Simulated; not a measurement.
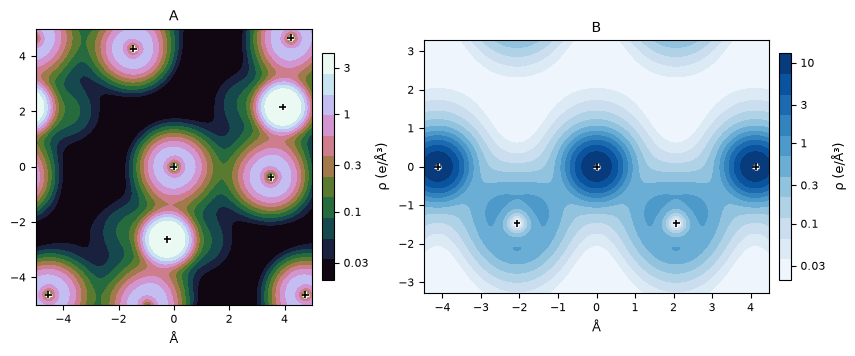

The valence charge density (pseudo) of 2 systems, each on a plane through atoms (crosses mark nuclei in the plane).

Method: DFT PBE, scalar-relativistic, plane waves, PAW.

System 1: Zr8S17 (cell with a defect), the (001) plane of the calculation cell. 

System 2: InP, the (010) plane of the conventional cell. Space group Imm2; changed on purpose from its base cell (strain +0.0075 x Voigt [0, 0, 0, 0, 0, 1], atoms carried along); computed pressure about 3 GPa in this cell.

```yaml
crystal:
  lattice:
    - [-2.91951, 2.91951, 0.00000]
    - [2.94149, 2.94149, 0.00000]
    - [0.00000, 0.00000, -5.86100]
  atoms:
    - { symbol: In, position: [0.50000, 0.50000, 0.50000] }
    - { symbol: In, position: [0.00000, 0.00000, 0.00000] }
    - { symbol: P, position: [0.50000, 0.00000, 0.75000] }
    - { symbol: P, position: [0.00000, 0.50000, 0.25000] }
```

Question: Which map belongs to which system?

Answer: Panel A is system 1, Zr8S17: the plane holds Zr and S. Zr–S (2.52 Å): the density is about 0.48 e/Å³ at the midpoint. Panel B is system 2, InP: the plane holds In and P. In–P (2.53 Å): ρ at the midpoint is about 0.46 e/Å³.

Wall times: PBE single point (2 atoms), 11 s on one thread of Arm Neoverse V1; PBE relaxation (25 atoms), 2 min on 4 threads of AMD EPYC 9R14 (Zen 4). This isn't a like-for-like benchmark. The hosts were shared with other jobs. The program was a development build.
